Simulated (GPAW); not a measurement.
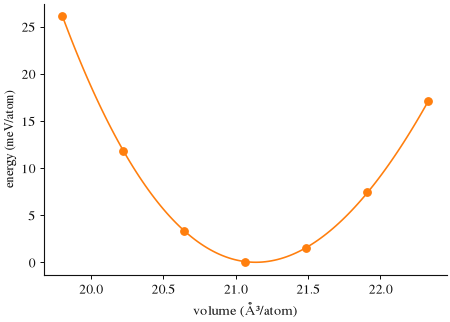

The picture above shows the energy against volume for LuP, space group Fm-3m (No. 225).

The given structure:
```
CELL_PARAMETERS angstrom
0.00000 2.76186 2.76186
2.76186 0.00000 2.76186
2.76186 2.76186 0.00000
ATOMIC_POSITIONS crystal
Lu 0.00000 0.00000 0.00000
P 0.50000 0.50000 0.50000
```

Method: PAW DFT in plane waves, on a grid or in atomic orbitals, no spin polarisation; energies at scaled volumes of the given cell, shape and fractions fixed, counted from the fit's minimum, third-order Birch-Murnaghan fit (GPAW 26.7.0). Level: PBE.

| setting | value |
| --- | --- |
| k mesh | 8×8×8 |
| occupations | Fermi–Dirac |
| smearing width | 0.05 eV |
| potentials | GPAW PAW data sets (gpaw data 1.2.1) |
| wave cutoff | 800 eV |
| program settings | basis pw |

This calculation gives: equilibrium volume 21.14 Å³/atom and bulk modulus 89.2 GPa.

Now P is replaced by Te on all its sites, which gives LuTe in the same structure. How do these quantities change?

The equilibrium volume rises from 21.14 to 27.66 Å³/atom (+31 %) and the bulk modulus falls from 89.2 to 63.6 GPa (−29 %).

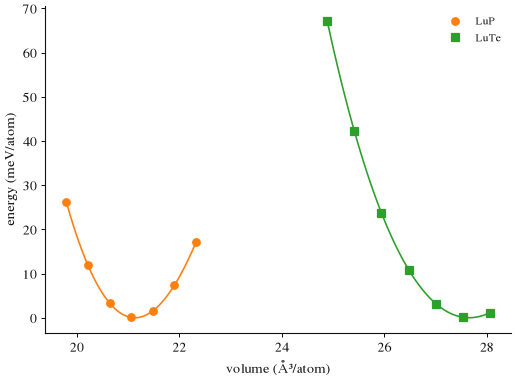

The two results together.

For both, limits of the calculation: compensation charges of f shells cut short.

V0 and the bulk modulus come from third-order Birch–Murnaghan fits.

Time and hardware: of two timed runs behind this (PBE equation of state; inputs of 2 atoms), the shorter needed 4 min of wall time and the longer 6.5 min, on one thread of Intel Xeon Platinum 8259CL (Skylake/Cascade Lake) or Intel Xeon Platinum 8488C (Sapphire Rapids). The hosts were shared with other jobs, which can slow a run.
